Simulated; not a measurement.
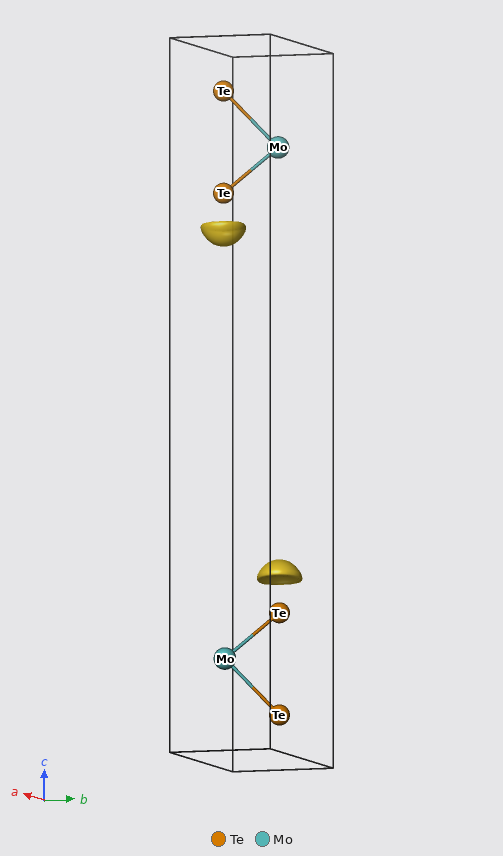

Te$_{2}$Mo. Isosurface of the electron localisation function at 0.8 (yellow), seen at an oblique angle. Core shells and regions of very low density are left out. Sticks mark near contacts.

Space group P-1; a cell that goes back to a database of computed crystals (as listed there, or changed since), not necessarily the ambient phase; computed without spin polarisation.

These are results of DFT LDA, scalar-relativistic, plane waves, PAW, not measurements.

In a PAW calculation such maps are meaningful between the atoms, not at the nuclei.

**Where are the electrons localised?**

The surface consists of two pockets between the atoms, centred on no nucleus (multi-centre or interstitial), counted in one cell of 6 atoms. Regions shared between cells count once.

Values along some short contacts:
Te–Mo (2.68 Å): the ELF is about 0.55 at the midpoint.

**Does the calculation make it a metal, or give it a gap?**

It is gapped, with a Kohn–Sham gap of 0.93 eV at the computed k-points (the band edges may lie off the mesh, which would make the gap smaller).

Run time: the LDA single point behind this (6 atoms in its input) took 78 s on 2 threads of AMD EPYC 7R43 (Zen 3), with a peak memory of 1.5 GiB. Command: `dft run input.yaml --threads 2 --pin off --max-ram 5120MiB --backend cpu --events-out ev --progress --plain --runs-dir out`. The host was shared with other jobs. The program was a development build.
